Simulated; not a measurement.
# LiC12 (slab): what the fields show

Input file:

```
crystal:
  lattice:
    - [4.2902709295, 0.0, 0.0]
    - [-2.1451354648, 3.7154836141, 0.0]
    - [0.0, 0.0, 33.3920574566]
  atoms:
    - { symbol: C, position: [0.3332643515, 0.0, 0.4445142133] }
    - { symbol: C, position: [0.0, 0.3332643515, 0.4445142133] }
    - { symbol: C, position: [0.6667356485, 0.6667356485, 0.4445142133] }
    - { symbol: C, position: [0.6667356485, 0.0, 0.4445142133] }
    - { symbol: C, position: [0.0, 0.6667356485, 0.4445142133] }
    - { symbol: C, position: [0.3332643515, 0.3332643515, 0.4445142133] }
    - { symbol: Li, position: [0.0, 0.0, 0.5] }
    - { symbol: C, position: [0.6667356485, 0.0, 0.5554857867] }
    - { symbol: C, position: [0.0, 0.6667356485, 0.5554857867] }
    - { symbol: C, position: [0.3332643515, 0.3332643515, 0.5554857867] }
    - { symbol: C, position: [0.3332643515, 0.0, 0.5554857867] }
    - { symbol: C, position: [0.0, 0.3332643515, 0.5554857867] }
    - { symbol: C, position: [0.6667356485, 0.6667356485, 0.5554857867] }
  periodic: [true, true, false]
basis:
  ecutwfc: 420
kpoints:
  mp_grid: { grid: [9, 9, 1] }
  band_path:
    path:
      - [0.0, 0.0, 0.0]
      - [0.05, 0.0, 0.0]
      - [0.1, 0.0, 0.0]
      - [0.15, 0.0, 0.0]
      - [0.2, 0.0, 0.0]
      - [0.25, 0.0, 0.0]
      - [0.3, 0.0, 0.0]
      - [0.35, 0.0, 0.0]
      - [0.4, 0.0, 0.0]
      - [0.45, 0.0, 0.0]
      - [0.5, 0.0, 0.0]
      - [0.4833333333, 0.0333333333, 0.0]
      - [0.4666666667, 0.0666666667, 0.0]
      - [0.45, 0.1, 0.0]
      - [0.4333333333, 0.1333333333, 0.0]
      - [0.4166666667, 0.1666666667, 0.0]
      - [0.4, 0.2, 0.0]
      - [0.3833333333, 0.2333333333, 0.0]
      - [0.3666666667, 0.2666666667, 0.0]
      - [0.35, 0.3, 0.0]
      - [0.3333333333, 0.3333333333, 0.0]
      - [0.3, 0.3, 0.0]
      - [0.2666666667, 0.2666666667, 0.0]
      - [0.2333333333, 0.2333333333, 0.0]
      - [0.2, 0.2, 0.0]
      - [0.1666666667, 0.1666666667, 0.0]
      - [0.1333333333, 0.1333333333, 0.0]
      - [0.1, 0.1, 0.0]
      - [0.0666666667, 0.0666666667, 0.0]
      - [0.0333333333, 0.0333333333, 0.0]
    npoints: 1
hamiltonian:
  xc: pbe
  dispersion: d3bj
scf:
  occupations: { method: gaussian, width: 0.1 }
  n_extra_bands: 6
output:
  forces: true
  stress: true
  eigenvalues: true
  write_density: true
  write_potential: true
  elf: true
  volumetric_format: npy
```

Launched as:

```sh
dft run input.yaml --threads 2 --pin off --max-ram 5120MiB --backend cpu --events-out ev --progress --plain --runs-dir out
```

Computed without spin polarisation.

The calculation used an electronic-structure code, DFT PBE+D3(BJ), scalar-relativistic, plane waves, PAW.

The density is the valence pseudo-density of a PAW calculation; it isn't the true density close to the nuclei.

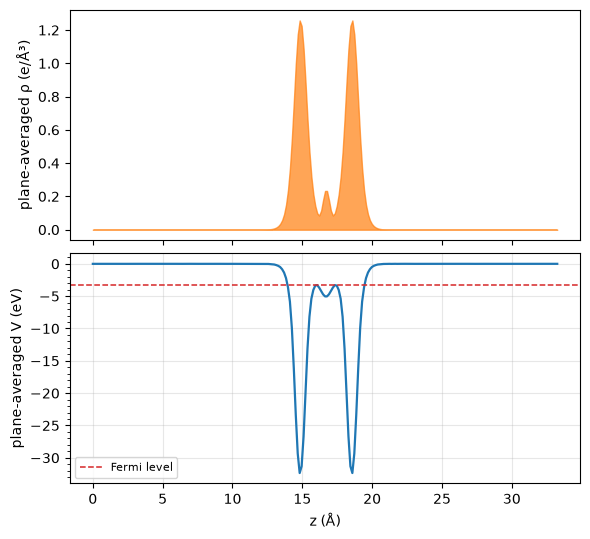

Figure 1. Plane average of the electrostatic potential energy of an electron and of the valence pseudo-density across the slab.

Read off the work function of this surface.

The potential is flat in the vacuum, 3.3 eV above the Fermi level; this is the work function, the same on both faces.

What are the slab's thickness and the vacuum gap?

The outermost nuclei are 3.7 Å apart, in 3 atomic planes; the empty part of the cell is 29.7 Å wide.

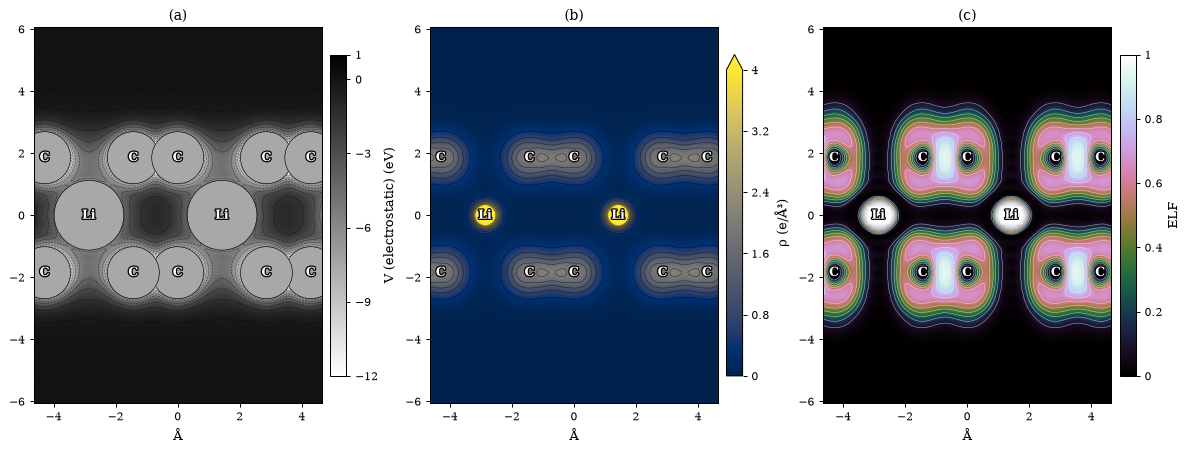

Figure 2. (a) electrostatic potential energy of an electron; (b) valence pseudo-density; (c) ELF on the (11̄0) plane of the calculation cell, a cut from vacuum to vacuum. Grey discs cover the atomic cores in the potential map.

Describe what can be read from this map.

- The plane passes through C and Li nuclei.
- C–C (1.43 Å): ρ is about 2 e/Å³ halfway; the ELF peaks at about 0.95 between the atoms.
- Li–C (2.34 Å): ρ is about 0.21 e/Å³ halfway; the ELF peaks at about 0.65 in the valence shell of C, 0.7 Å from its nucleus, and is about 0.35 at the midpoint.
- The density dies away to nearly zero in the vacuum.
- The features right at Li lie inside the PAW spheres, where the map follows smoothed inner orbitals and isn't to be read closely.
- Outside the cores the potential energy rises away from the atoms and is highest in the vacuum; its zero is arbitrary.

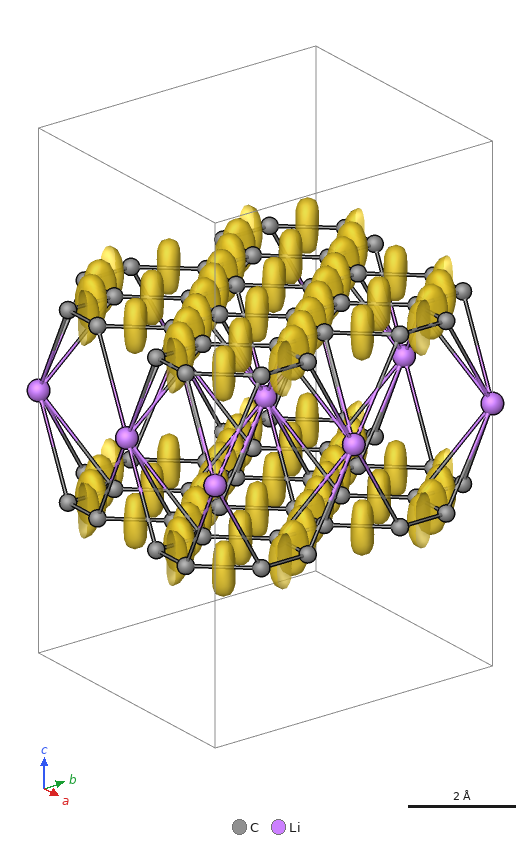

Figure 3. Isosurface of the ELF at 0.85 (yellow), seen slightly off an axis. Only the valence region is drawn (cores and ρ < 0.01 e/Å³ removed). Sticks mark near contacts.

What do the ELF domains correspond to?

At this value the surface marks out 18 regions between bonded C–C atoms, counted in one cell of 13 atoms. Counts are for one cell; the picture repeats the cell along the surface.

Metal or insulator at this level of theory?

It has no gap at the Fermi level in this calculation.

Cost: the run behind this (13 atoms in its input) took 23 s (wall time) on 2 threads of AMD EPYC 7R43 (Zen 3), with a peak memory of 0.84 GiB. The host was shared, and the program was a development build.
